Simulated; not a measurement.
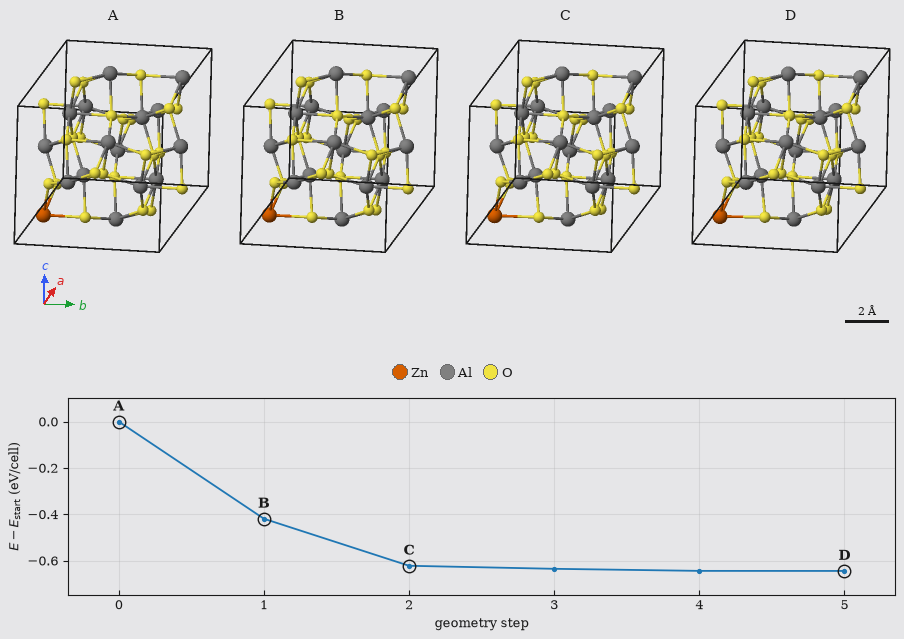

Frames of a relaxation of a defect cell of composition Al₁₅ZnO₂₄, marked on the history of the run. Style: ball-and-stick. Shown: the cell of the calculation, from a free direction.

Computed with DFT PBE, scalar-relativistic, plane waves, PAW. Set-up: plane-wave cutoff 420 eV; k-point mesh 2 × 2 × 2; occupations gaussian; smearing width 0.02 eV; mesh shifted by (0.5, 0.5, 0.5); collinear spin; atoms relaxed in a fixed cell; force threshold 0.03 eV/Å; at most 40 steps.

### What happens along the run?

The largest moves, 0.12 Å, are those of O atoms. Largest moves by element: O 0.12 Å, Zn 0.10 Å, Al 0.03 Å. The cell doesn't change. Near-neighbour distances that change, for instance: O–Zn 1.991 → 2.143 Å, O–Zn 1.874 → 1.953 Å, Al–O 1.991 → 1.919 Å, Al–O 1.991 → 2.019 Å. Bond angles that change, for instance: O–Al–O 86.4° → 92.2°, O–Zn–O 164.2° → 158.4°, Al–O–Al 132.2° → 137.5°. After 5 geometry steps the energy has fallen by 0.644 eV per cell of the calculation. The largest force component goes from 2.2 to 0.0095 eV/Å. From step 0 to 1: O atoms move most (0.05 Å), energy −0.419 eV per cell of the calculation. From step 1 to 2: O atoms move most (0.06 Å), energy −0.203 eV per cell of the calculation. From step 2 to 5: the Zn atom moves most (0.05 Å), energy −22.3 meV per cell of the calculation.

```tsv
step	E − E(0), meV/atom	largest force component, eV/Å
0	0.00	2.1924
1	-10.48	1.1183
2	-15.55	0.3018
3	-15.88	0.2248
4	-16.10	0.0545
5	-16.11	0.0095
```

Limits of the set-up: the k-point mesh may be coarse for a cell with partly filled bands; the periodic images lie only 7.1 Å apart, so the values are limited by the cell's size.

Time and hardware: the PBE relaxation behind this (40 atoms in its input) needed 41 s of wall time on 8 threads of Arm Neoverse V2, with a peak memory of 1.2 GiB. The command was `dft run input.yaml --threads 8 --pin off --max-ram 16384MiB --backend cpu --events-out ev --progress --plain --runs-dir out`. The host was shared, so the time is rough. The program was a development build.
